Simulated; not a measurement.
# Calculations on Zr$_{3}$S$_{2}$

### Relaxation

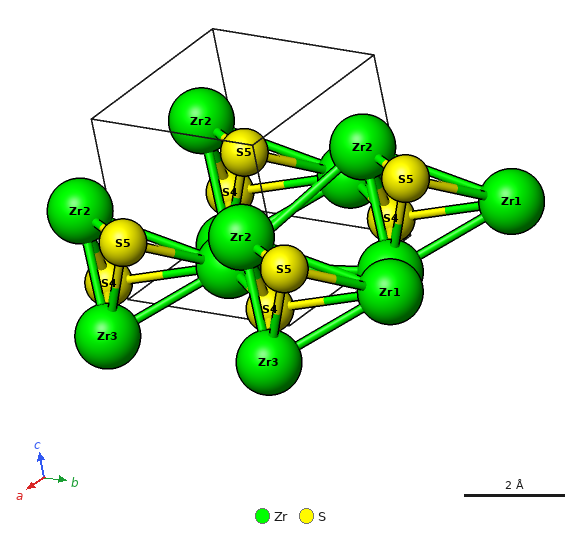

This is the input geometry for a relaxation of crystalline Zr3S2 (set up in P1). A ball-and-stick model of the cell of the calculation, repeated 2 × 2 × 1 with one cell outlined, seen from a free direction.

Case: all atoms moved at random, sigma 0.4 Å for each component, cell strained at random, sigma 0.01; relaxed back.

Computed with DFT PBE, scalar-relativistic, plane waves, PAW.

Input file:
```yaml
crystal:
  lattice:
    - [2.9318172055, 1.5897806544, 3.4727765294]
    - [-2.8941348198, 1.606756707, 3.4332765147]
    - [0.0335428857, -3.3502004012, 3.5268276835]
  atoms:
    - { symbol: Zr, position: [0.2068586488, 0.8767589786, 0.419334409] }
    - { symbol: Zr, position: [0.4963136759, 0.2525467573, 0.7754886788] }
    - { symbol: Zr, position: [0.7528771558, 0.4963296251, 0.2462832203] }
    - { symbol: S, position: [0.4265183184, 0.2798093744, 0.3483806175] }
    - { symbol: S, position: [0.6174322012, 0.5945552646, 0.7105130743] }
basis:
  ecutwfc: 420
kpoints:
  mp_grid: { grid: [6, 6, 6] }
hamiltonian:
  xc: pbe
scf:
  occupations: { method: gaussian, width: 0.15 }
output:
  forces: true
  stress: true
  eigenvalues: true
relax:
  adjacent_minimum: "off"
  f_tol: 0.01
  max_steps: 80
  cell: { stress_tol: 0.1 }
```

Launched with:
```bash
dft run input.yaml --threads 2 --pin off --max-ram 5120MiB --backend cpu --events-out ev --progress --plain --runs-dir out
```

### Predict the outcome.

The atom that moves furthest relative to the cell is Zr3 (0.49 Å along [1 0 −1]). Largest moves by element: Zr 0.49 Å, S 0.46 Å. The drawn cell changes as follows: a 4.815 → 4.827 Å (+0.2 %), b 4.769 → 4.827 Å (+1.2 %), c 4.865 → 4.827 Å (−0.8 %), α 73.4° → 73.7°, β 72.6° → 73.7°, γ 74.9° → 73.7°; the volume changes by +0.8 %. Some distances before and after: Zr2–S5 1.787 → 2.609 Å, Zr2–Zr3 2.576 → 3.390 Å, Zr1–Zr3 4.109 → 3.318 Å, Zr3–S4 3.280 → 2.600 Å. New near contacts form, among them: Zr1–S5 (3.22 → 2.60 Å), Zr2–S5 (3.13 → 2.60 Å), Zr3–S4 (3.28 → 2.60 Å). Bond angles that change, for instance: Zr2–S4–Zr2 164.8° → 135.8°, Zr1–S4–Zr2 110.7° → 136.8°, Zr1–S4–Zr2 105.0° → 83.9°. The space group (tolerance 0.01 Å) goes from P1 (No. 1) to R32 (No. 155). After 7 accepted moves (8 points after the start) the energy has fallen by 2497 meV per atom. Largest force component: 21 eV/Å at the start, 0.00023 eV/Å at the end. Pressure: 53.03 GPa at the start and −0.03 GPa at the end. The SCF was repeated once at an unchanged geometry on a basis and grid sized afresh for the cell, which shifted the energy by less than 0.05 meV per atom at most.

The end point in the same view:

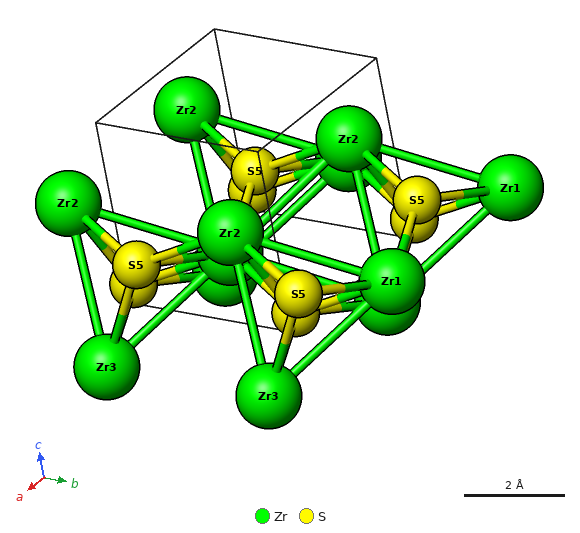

### Relaxation

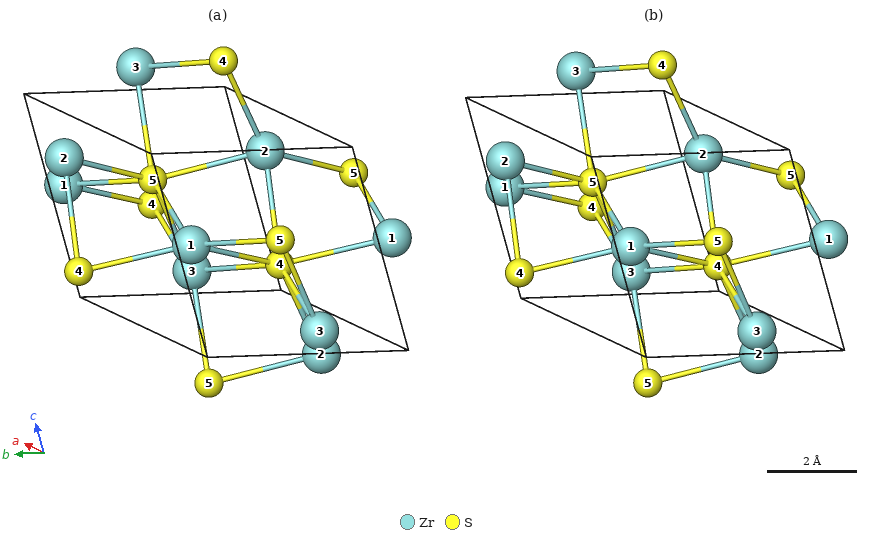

The structure of a crystal of Zr3S2 (set up in R32) before (left) and after (right) a relaxation, at one scale.

The picture is a ball-and-stick view of the cell of the calculation, seen from a free direction.

Level of theory: DFT PBEsol, scalar-relativistic, plane waves, PAW. Set-up: plane-wave cutoff 420 eV; k-point mesh 12 × 12 × 12; occupations gaussian; smearing width 0.1 eV; no spin polarisation; cell and atoms relaxed; force threshold 0.005 eV/Å; at most 80 steps.

Summarise the run.

Answer. No atom moves by more than 0.005 Å relative to the cell. The volume changes by −4.1 %, with a = b = c 4.837 → 4.768 Å (−1.4 %). Among the contacts that change: Zr1–Zr2 3.488 → 3.435 Å, Zr1–Zr2 (another image) 3.406 → 3.356 Å, Zr1–Zr2 (another image) 3.325 → 3.284 Å, Zr1–S4 2.617 → 2.578 Å. The space group stays R32 (No. 155). After 2 accepted moves (4 points after the start) the energy has fallen by 14.0 meV per atom. Largest force component: 0.14 eV/Å at the start, 0.0046 eV/Å at the end. Pressure: −5.10 GPa at the start and −0.03 GPa at the end. The line search rejected the trial step at point 1 of the run, counted from 0. The SCF was repeated once at an unchanged geometry on a basis and grid sized afresh for the cell, which shifted the energy by 0.1 meV per atom at most.

### Scan

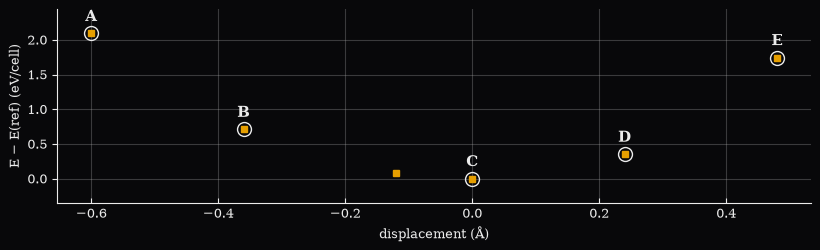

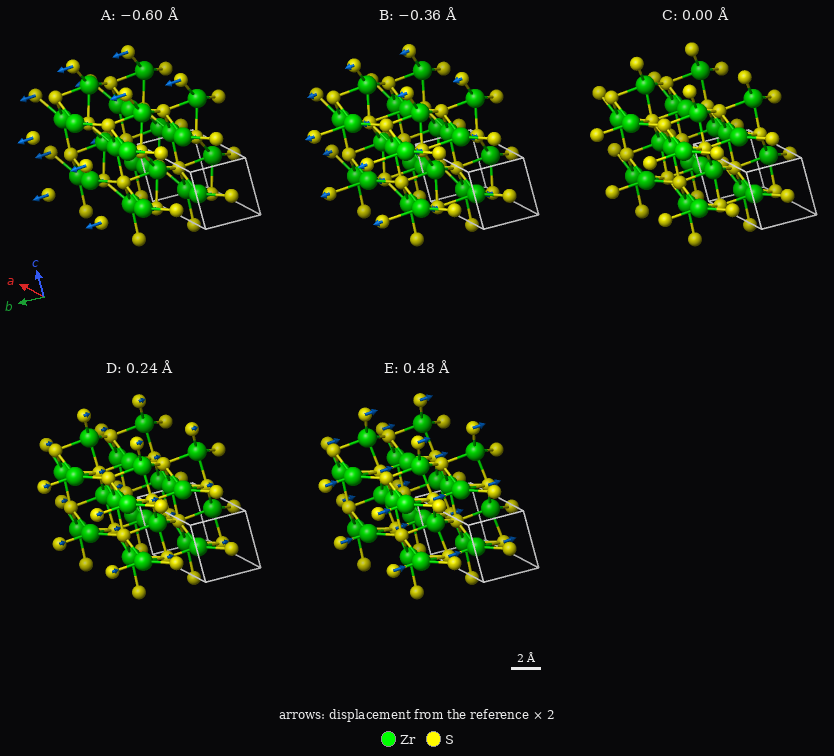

Energy scan for solid Zr₃S₂ (R32), in which an S atom (one in each cell of 5 atoms) is moved towards the nearest copy of atom 1 (Zr) at 2.569 Å, all else fixed. The lettered frames are marked on the plot. The picture is a ball-and-stick view of the cell of the calculation, repeated 2 × 2 × 2 with one cell outlined, seen from a free direction. Blue arrows: displacements from the reference.

These are results of DFT PBEsol, scalar-relativistic, plane waves, PAW, not measurements. Settings: plane-wave cutoff 420 eV; k-point mesh 12 × 12 × 12; occupations gaussian; smearing width 0.15 eV; no spin polarisation. Energies (free energies at the smearing named) are counted from the relaxed crystal.

What does the scan show?

Answer. Of the computed points the lowest is at the displacement 0.00 Å, 0.00 eV/cell. The end points stand at 2.09 eV/cell (−0.60 Å) and 1.74 eV/cell (0.48 Å). At the highest point the shortest interatomic distance is 2.18 Å, against 2.57 Å in the reference. The distortion takes the space group from R32 to P1.

### Scan

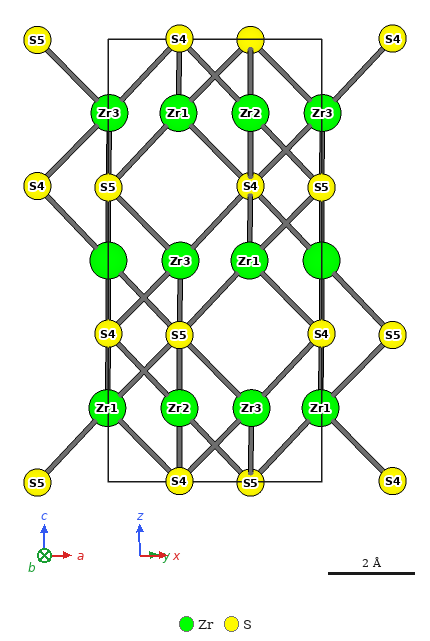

Crystalline Zr$_{3}$S$_{2}$ (R32): the ratio of the cell's length along z to its lengths across, counted as 1 for the reference, is changed at fixed volume (a c/a path), with the atoms kept at their fractional coordinates. x, y and z are the Cartesian axes of the input. The picture shows the reference cell. A ball-and-stick model of the conventional cell (3 times the calculation's cell), seen along the b axis. Lengths and directions refer to the drawn axes.

All numbers below come from DFT PBEsol, scalar-relativistic, plane waves, PAW. (plane-wave cutoff 420 eV; k-point mesh 12 × 12 × 12; occupations gaussian; smearing width 0.15 eV; no spin polarisation). Energies (free energies at the smearing named) are counted from the relaxed crystal.

```
Zr S
1.0
     2.86457    1.65386    3.43470
    -2.86457    1.65386    3.43470
     0.00000   -3.30772    3.43470
Zr S
3 2
Direct
  0.16184 0.83816 0.50000
  0.50000 0.16184 0.83816
  0.83816 0.50000 0.16184
  0.33496 0.33496 0.33496
  0.66504 0.66504 0.66504
```

**Give the energy at each point (the relative ratio: 0.80, 0.85, 0.92, 0.96, 1.00, 1.05, 1.10, 1.20).**

```csv
axial ratio over its reference value,energy change (meV/atom)
0.80,205.7
0.85,112.2
0.92,30.7
0.96,7.5
1.00,0.0
1.05,10.6
1.10,41.2
1.20,154.0
```

The lowest computed point lies at the relative ratio 1.00 (0.0 meV/atom). At the ends of the scan the energy is 205.7 meV/atom (0.80) and 154.0 meV/atom (1.20). The distortion keeps the space group R32. At the relative ratio 0.80 the cell of the drawing goes a 5.729 → 6.172 Å, b 5.729 → 6.172 Å, c 10.304 → 8.880 Å.

The computed profile:

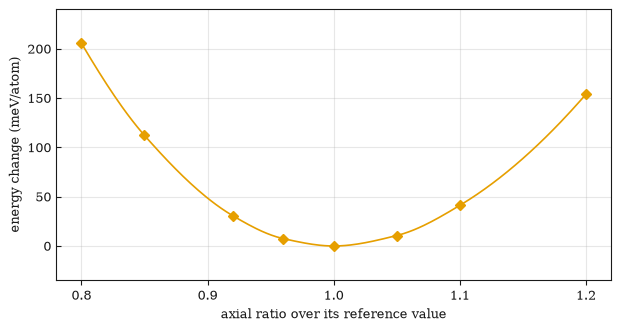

Wall-clock times with 5 atoms in the input, where recorded: PBEsol single point (13 runs), 18 s to 1.9 min each on one thread of Intel Xeon 6975P-C (Granite Rapids); PBE cell relaxation, 54 s on 2 threads of AMD EPYC 9R45 (Zen 5). This isn't a like-for-like benchmark. The hosts were shared, so the times are rough. The program was a development build.
